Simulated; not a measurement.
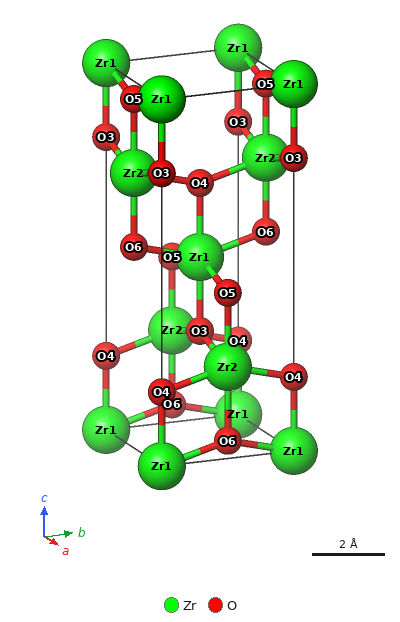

Figure 1. The structure as given in the input (ball-and-stick view of the cell 2 times as large as that of the calculation, set on its symmetry axes, seen slightly off an axis; atoms are numbered from 1 in the order of the input). Near neighbours in the crystal (not all of them lie inside the picture): Zr has 6 O at 2.07 to 2.16 Å; O has 3 Zr at 2.07 to 2.16 Å.

# ZrO2: a changed input and its effect

System: ZrO2 (I4₁/amd, 6 atoms in the cell).
Method of the first run: DFT PBE, scalar-relativistic, plane waves, PAW; levels and slopes on a dense k mesh at the converged density, no spin polarisation.

The structure derives from a Materials Project entry. Text and figures count atoms from 1; the logs count them from 0 in places.

**Input, the first run**
```yaml
crystal:
  lattice:
    - [-2.00760219, 2.00760219, 5.34588673]
    - [2.00760219, -2.00760219, 5.34588673]
    - [2.00760219, 2.00760219, -5.34588673]
  atoms:
    - { symbol: Zr, position: [0.0, 0.0, 0.0] }
    - { symbol: Zr, position: [0.75, 0.25, 0.5] }
    - { symbol: O, position: [0.79839247, 0.79839247, 0.0] }
    - { symbol: O, position: [0.20160753, 0.20160753, 0.0] }
    - { symbol: O, position: [0.95160753, 0.45160753, 0.5] }
    - { symbol: O, position: [0.54839247, 0.04839247, 0.5] }
basis:
  ecutwfc: 420
kpoints:
  mp_grid: { grid: [14, 14, 14] }
hamiltonian:
  xc: pbe
scf:
  occupations: { method: gaussian, width: 0.05 }
output:
  forces: true
  eigenvalues: true
  eigenstates:
    nscf_kmesh: { grid: [24, 24, 24] }
    top_band: c6
    de_dk: true
    localisation: true
  stress: true
checkpoint:
  write: ck
  compress: false
  write_wavefunctions: false
  write_every: 100000
```

Command:
```bash
dft run input.yaml --threads 2 --pin off --max-ram 5120MiB --backend cpu --events-out ev --progress --plain --runs-dir out
```

Hardware: 2 threads of Intel Xeon (Granite Rapids), 32 GiB of memory available, shared host.

**Output, shortened to warnings, some set-up lines, iterations and results (the first run)**
```
Basis set: ecut = 420 eV, 1661 PW (Γ), FFT grids on a1+a3, a2+a3, a3, exchange–correlation on 54×54×90 points (8 copies of the dense FFT grid, shifted against one another)
Symmetry: 16 space group operations
k-points: 244 of 2744
Initial density: superposition of atomic densities (neutral atoms: chi_scale 0, normalization atom), corrected by the library's trained network
[...]
SCF iter   1: F=—  HF=-10648.009590 eV  |F-HF|=—  |Δ(HF+E_count)|=         —  Δρ=2.51e-3  dr2=1.93e-3  ethr=1.77e-3  ⟨swp⟩=5.2  Hψ=30612  notcnv=0
SCF iter   2: F=—  HF=-10648.011062 eV  |F-HF|=—  |Δ(HF+E_count)|=   1.47e-3  Δρ=1.35e-3  dr2=5.18e-4  ethr=4.03e-6  ⟨swp⟩=2.0  Hψ=15173  notcnv=0  defer=7
SCF iter   3: F=—  HF=-10648.011960 eV  |F-HF|=—  |Δ(HF+E_count)|=   8.98e-4  Δρ=5.36e-4  dr2=1.38e-4  ethr=1.08e-6  ⟨swp⟩=2.0  Hψ=10831  notcnv=0  defer=7
SCF iter   4: F=—  HF=-10648.012158 eV  |F-HF|=—  |Δ(HF+E_count)|=   1.98e-4  Δρ=9.07e-5  dr2=7.33e-6  ethr=2.88e-7  ⟨swp⟩=2.6  Hψ=12107  notcnv=0  defer=7
SCF iter   5: F=—  HF=-10648.012414 eV  |F-HF|=—  |Δ(HF+E_count)|=   2.56e-4  Δρ=2.34e-5  dr2=3.88e-7  ethr=1.53e-8  ⟨swp⟩=2.1  Hψ=10720  notcnv=0  defer=7
SCF iter   6: F=—  HF=-10648.012415 eV  |F-HF|=—  |Δ(HF+E_count)|=   7.04e-7  Δρ=7.21e-6  dr2=3.77e-8  ethr=8.08e-10  ⟨swp⟩=2.2  Hψ=10958  notcnv=0  defer=7
SCF iter   7: F=—  HF=-10648.012415 eV  |F-HF|=—  |Δ(HF+E_count)|=   5.47e-8  Δρ=9.89e-7  dr2=6.90e-10  ethr=7.84e-11  ⟨swp⟩=2.3  Hψ=11893  notcnv=0  defer=7
SCF iter   8: F=—  HF=-10648.012415 eV  |F-HF|=—  |Δ(HF+E_count)|=   1.12e-9  Δρ=1.75e-7  dr2=2.58e-11  ethr=1.44e-12  ⟨swp⟩=2.5  Hψ=12818  notcnv=0  defer=7
SCF iter   9: F=-10648.012415 eV  HF=-10648.012415 eV  |F-HF|=7.28e-12  |Δ(HF+E_count)|=  4.91e-11  Δρ=4.03e-8  dr2=1.71e-12  ethr=1.00e-12  ⟨swp⟩=9.4  Hψ=34553  notcnv=0
SCF 1 converged in 9 iterations: F = -10648.012415 eV  dr2 = 1.71e-12
NSCF: frozen V_eff on 1063 k-points
SCF converged after 9 iterations
Free energy (F): -10648.012415 eV
Harris-Foulkes:  -10648.012415 eV  (|F-HF|=7.28e-12)
Internal energy: -10648.012415 eV  (E = F + TS)
E sigma→0 (E₀):  -10648.012415 eV
Fermi energy:    8.849162 eV
--- Per-component energies (eV) ---
  E_band       = -328.316802
  E_kinetic    = 1373.044705
  E_local      = -3300.860525  (includes V_loc(G=0)·N_el)
  E_nonlocal   = 342.715620
  E_hartree    = 1160.049036
  E_xc         = -622.318346
  E_vxc        = -763.226819  (∫ρ·V_xc dr)
  E_paw        = -6537.860342  (= ΣΔE_a)
  E_vpaw       = -300.097804  (= ΣTr[D̂ρ^β])
  E_aug_tail   = 0.009934  (compensation charges beyond the density's cutoff)
  E_ewald      = -3062.792498
  E_smearing   = -0.000000  (= −TS)
  E_closure    = -0.000000  (closes the sum)
  Σ components = -10648.012415   (vs F -10648.012415, Δ=0.00e0)
--- Forces (eV/Å), atoms counted from 1 ---
  atom   1  Zr     0.00000000    -0.00000000     0.00000000
  atom   2  Zr     0.00000000    -0.00000000     0.00000000
  atom   3  O      0.00000000    -0.00000000    -0.01738960
  atom   4  O     -0.00000000     0.00000000     0.01738960
  atom   5  O      0.00000000    -0.00000000     0.01738960
  atom   6  O     -0.00000000     0.00000000    -0.01738960
  max |Σ_I F_I| component: 1.54e-17 eV/Å
--- Stress (GPa, compression-positive) ---
        2.554308       0.000000       0.000000
        0.000000       2.554308       0.000000
       -0.000000      -0.000000       2.604953
  P = ⅓ Tr σ = 2.5712 GPa (25.712 kbar)
--- Fermi surface from the table of eigenstates not read: on its mesh, or on one of the eight of every second point, the electrons fill whole bands (an insulator's do; a metal wants a denser output.eigenstates.nscf_kmesh) ---
```

For the second run the input was changed thus:
```diff
-    nscf_kmesh: { grid: [24, 24, 24] }
-    top_band: c6
+    nscf_kmesh: { grid: [20, 20, 20] }
+    top_band: c12
+magnetization:
+  noncollinear: true
+  spin_orbit: true
```

How does the second run compare with the first run?

Spin–orbit coupling is switched on. The total energies belong to different models, so their difference says nothing on which is more stable or more accurate.

**Output, shortened to warnings, some set-up lines, iterations and results (the second run)**
```
Basis set: ecut = 420 eV, 1661 PW (Γ), FFT grids on a1+a3, a2+a3, a3, exchange–correlation on 54×54×90 points (8 copies of the dense FFT grid, shifted against one another)
Symmetry: 16 space group operations + 16 with time reversal
k-points: 244 of 2744
Initial density: superposition of atomic densities (chi_scale 0.1, normalization cell, long waves kept (reshape's long-wave potential 0.00 eV rms))
[...]
SCF iter   1: F=—  HF=-10650.374654 eV  |F-HF|=—  |Δ(HF+E_count)|=         —  Δρ=5.50e-2  dr2=3.11e0  dr2_m=0.00e0 (ungated)  ethr=3.10e-3  |M|=0.00e0 ∫|m|=0.00e0 μB  …
SCF iter   2: F=—  HF=-10649.986223 eV  |F-HF|=—  |Δ(HF+E_count)|=   3.88e-1  Δρ=3.82e-2  dr2=1.48e0  dr2_m=0.00e0 (ungated)  ethr=3.10e-3  |M|=0.00e0 ∫|m|=0.00e0 μB  …
SCF iter   3: F=—  HF=-10649.738433 eV  |F-HF|=—  |Δ(HF+E_count)|=   2.48e-1  Δρ=1.38e-2  dr2=2.78e-1  dr2_m=0.00e0 (ungated)  ethr=3.08e-3  |M|=0.00e0 ∫|m|=0.00e0 μB  …
SCF iter   4: F=—  HF=-10649.709338 eV  |F-HF|=—  |Δ(HF+E_count)|=   2.91e-2  Δρ=4.55e-3  dr2=1.76e-2  dr2_m=0.00e0 (ungated)  ethr=5.80e-4  |M|=0.00e0 ∫|m|=0.00e0 μB  …
SCF iter   5: F=—  HF=-10649.725283 eV  |F-HF|=—  |Δ(HF+E_count)|=   1.59e-2  Δρ=9.06e-4  dr2=8.15e-4  dr2_m=0.00e0 (ungated)  ethr=3.66e-5  |M|=0.00e0 ∫|m|=0.00e0 μB  …
SCF iter   6: F=—  HF=-10649.727306 eV  |F-HF|=—  |Δ(HF+E_count)|=   2.02e-3  Δρ=1.79e-4  dr2=2.20e-5  dr2_m=0.00e0 (ungated)  ethr=1.70e-6  |M|=0.00e0 ∫|m|=0.00e0 μB  …
SCF iter   7: F=—  HF=-10649.727380 eV  |F-HF|=—  |Δ(HF+E_count)|=   7.43e-5  Δρ=3.25e-5  dr2=7.90e-7  dr2_m=0.00e0 (ungated)  ethr=4.57e-8  |M|=0.00e0 ∫|m|=0.00e0 μB  …
SCF iter   8: F=—  HF=-10649.727555 eV  |F-HF|=—  |Δ(HF+E_count)|=   1.74e-4  Δρ=7.07e-6  dr2=3.98e-8  dr2_m=0.00e0 (ungated)  ethr=1.65e-9  |M|=0.00e0 ∫|m|=0.00e0 μB  …
SCF iter   9: F=—  HF=-10649.727555 eV  |F-HF|=—  |Δ(HF+E_count)|=   8.87e-8  Δρ=1.82e-6  dr2=3.31e-9  dr2_m=0.00e0 (ungated)  ethr=8.29e-11  |M|=0.00e0 ∫|m|=0.00e0 μB  …
SCF iter  10: F=—  HF=-10649.727555 eV  |F-HF|=—  |Δ(HF+E_count)|=   8.88e-9  Δρ=3.19e-7  dr2=7.48e-11  dr2_m=0.00e0 (ungated)  ethr=6.90e-12  |M|=0.00e0 ∫|m|=0.00e0 μB  …
SCF iter  11: F=-10649.727555 eV  HF=-10649.727555 eV  |F-HF|=5.46e-12  |Δ(HF+E_count)|=  3.15e-10  Δρ=1.16e-7  dr2=8.85e-12  dr2_m=0.00e0 (ungated)  ethr=1.00e-12  …
SCF 1 converged in 11 iterations: F = -10649.727555 eV  dr2 = 8.85e-12
NSCF: frozen V_eff on 641 k-points
SCF converged after 11 iterations
Magnetization: |M| = 0.0000 μB,  M = (+0.0000, +0.0000, +0.0000) μB
Absolute magnetization: 0.0000 μB (∫|m|)
  site 0: m = (+0.0000, +0.0000, +0.0000) μB, |m| = 0.0000 μB  (R = 0.86 Å)
  site 1: m = (+0.0000, +0.0000, +0.0000) μB, |m| = 0.0000 μB  (R = 0.86 Å)
  site 2: m = (+0.0000, +0.0000, +0.0000) μB, |m| = 0.0000 μB  (R = 0.86 Å)
  site 3: m = (+0.0000, +0.0000, +0.0000) μB, |m| = 0.0000 μB  (R = 0.86 Å)
  site 4: m = (+0.0000, +0.0000, +0.0000) μB, |m| = 0.0000 μB  (R = 0.86 Å)
  site 5: m = (+0.0000, +0.0000, +0.0000) μB, |m| = 0.0000 μB  (R = 0.86 Å)
Free energy (F): -10649.727555 eV
Harris-Foulkes:  -10649.727555 eV  (|F-HF|=5.46e-12)
Internal energy: -10649.727555 eV  (E = F + TS)
E sigma→0 (E₀):  -10649.727555 eV
Fermi energy:    8.849894 eV
--- Per-component energies (eV) ---
  E_band       = -328.569203
  E_kinetic    = 1372.851782
  E_local      = -3300.945268  (includes V_loc(G=0)·N_el)
  E_nonlocal   = 342.822815
  E_hartree    = 1160.082396
  E_xc         = -622.219610
  E_vxc        = -763.105104  (∫ρ·V_xc dr)
  E_paw        = -6539.537105  (= ΣΔE_a)
  E_vpaw       = -300.368248  (= ΣTr[D̂ρ^β])
  E_aug_tail   = 0.009934  (compensation charges beyond the density's cutoff)
  E_ewald      = -3062.792498
  E_smearing   = -0.000000  (= −TS)
  E_closure    = 0.000000  (closes the sum)
  Σ components = -10649.727555   (vs F -10649.727555, Δ=0.00e0)
--- Forces (eV/Å), atoms counted from 1 ---
  atom   1  Zr     0.00000000     0.00000000     0.00000000
  atom   2  Zr     0.00000000     0.00000000     0.00000000
  atom   3  O     -0.00000000     0.00000000    -0.01709533
  atom   4  O      0.00000000    -0.00000000     0.01709533
  atom   5  O      0.00000000     0.00000000     0.01709533
  atom   6  O      0.00000000    -0.00000000    -0.01709533
  max |Σ_I F_I| component: 3.47e-18 eV/Å
--- Stress (GPa, compression-positive) ---
        2.545674       0.000000       0.000000
        0.000000       2.545674       0.000000
        0.000000      -0.000000       2.594971
  P = ⅓ Tr σ = 2.5621 GPa (25.621 kbar)
--- Fermi surface from the table of eigenstates not read: on its mesh, or on one of the eight of every second point, the electrons fill whole bands (an insulator's do; a metal wants a denser output.eigenstates.nscf_kmesh) ---
```

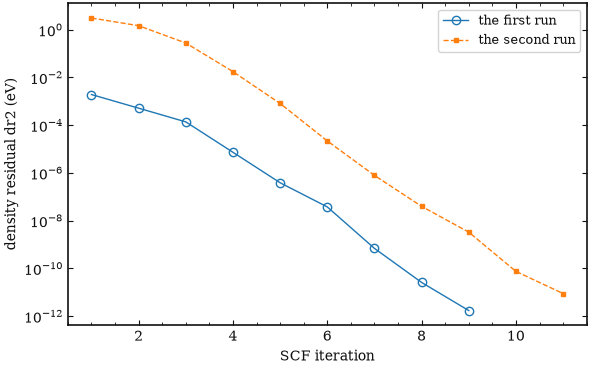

Figure 2. Convergence of the two runs: density residual dr2 against the SCF iteration. The first run takes 9 iterations in all, and the second run takes 11.

**The two runs side by side**

```tsv
quantity	the first run	the second run
outcome	converged	converged
free energy per atom (eV)	−1774.6687	−1774.9546
gap on the mesh (eV)	3.94	3.94
pressure (GPa)	2.57	2.56
largest force (eV/Å)	0.017	0.017
irreducible k-points	244	244
plane waves at Γ	1661	1661
net moment of the cell (μB)	–	0.00
absolute moment of the cell (μB)	–	0.00
```

Of two timed runs behind this (inputs of 6 atoms), the shorter took 43 s of wall time and the longer 7.5 min, on 2 threads of Intel Xeon 6975P-C (Granite Rapids) or Intel Xeon Platinum 8259CL (Skylake/Cascade Lake). The machines were shared, so the times are rough. The program was a development build.
